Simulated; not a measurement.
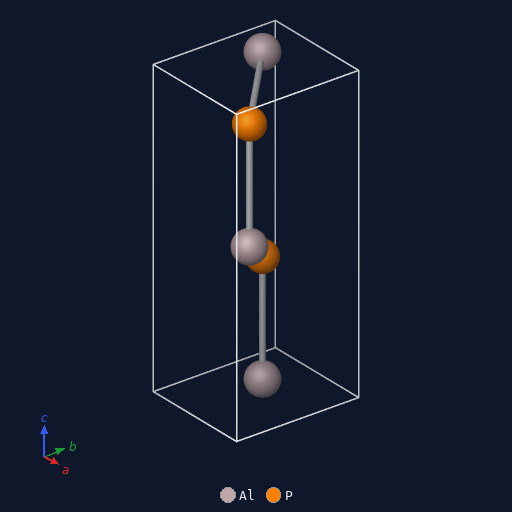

System: AlP, space group P6_3mc (No. 186). The picture shows the conventional cell.

Structure:
```cif
data_structure
_symmetry_space_group_name_H-M 'P 1'
_symmetry_Int_Tables_number 1
_cell_length_a 3.8611
_cell_length_b 3.8611
_cell_length_c 6.3389
_cell_angle_alpha 90.000
_cell_angle_beta 90.000
_cell_angle_gamma 120.000
_cell_volume 81.84
loop_
_atom_site_label
_atom_site_type_symbol
_atom_site_fract_x
_atom_site_fract_y
_atom_site_fract_z
_atom_site_occupancy
Al1 Al 0.33333 0.66667 0.00009 1
Al2 Al 0.66667 0.33333 0.50009 1
P1 P 0.33333 0.66667 0.37491 1
P2 P 0.66667 0.33333 0.87491 1
```

Calculation: perturbation theory at the zone centre of a relaxed insulator, optical modes (intensities summed over a level), dielectric tensors and Born charges, a negative frequency is imaginary, spin-unpolarised plane waves. Level: PBEsol.

- periodic directions: 3
- potentials: PAW
- wave cutoff: 420 eV
- k mesh: 6×6×4

Describe the result: the infrared spectrum of the zone-centre phonons.

The strongest infrared line is at 433.2 cm⁻¹, followed by 427.0 (58 % of it).

```csv
frequency (cm⁻¹),degeneracy,infrared ((debye/Å)²/amu)
98.5,2,0
331.2,1,0
394.2,1,0
418.9,2,0
427.0,1,17.6
433.2,2,30.3
```

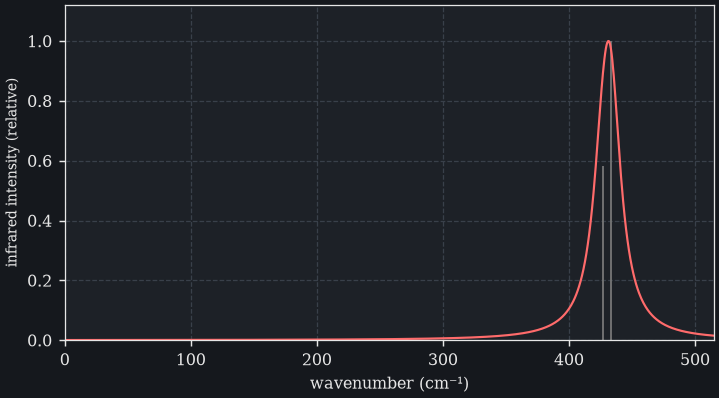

Lines are broadened by Lorentzians of 20 cm⁻¹ full width; the spectrum is scaled to its strongest line. These are zero-field (TO) frequencies; inactive modes don't show.

Limits of the calculation: response not fully shown to be converged on the k mesh.

Timing: the PBEsol phonon run behind this took 19 s on 2 threads of AMD EPYC 9R45 (Zen 5). Command: `dft run input.yaml --threads 2 --pin off --max-ram 2211MiB --backend cpu --events-out ev --progress --plain --runs-dir out`. The host was shared, and the program was a development build.
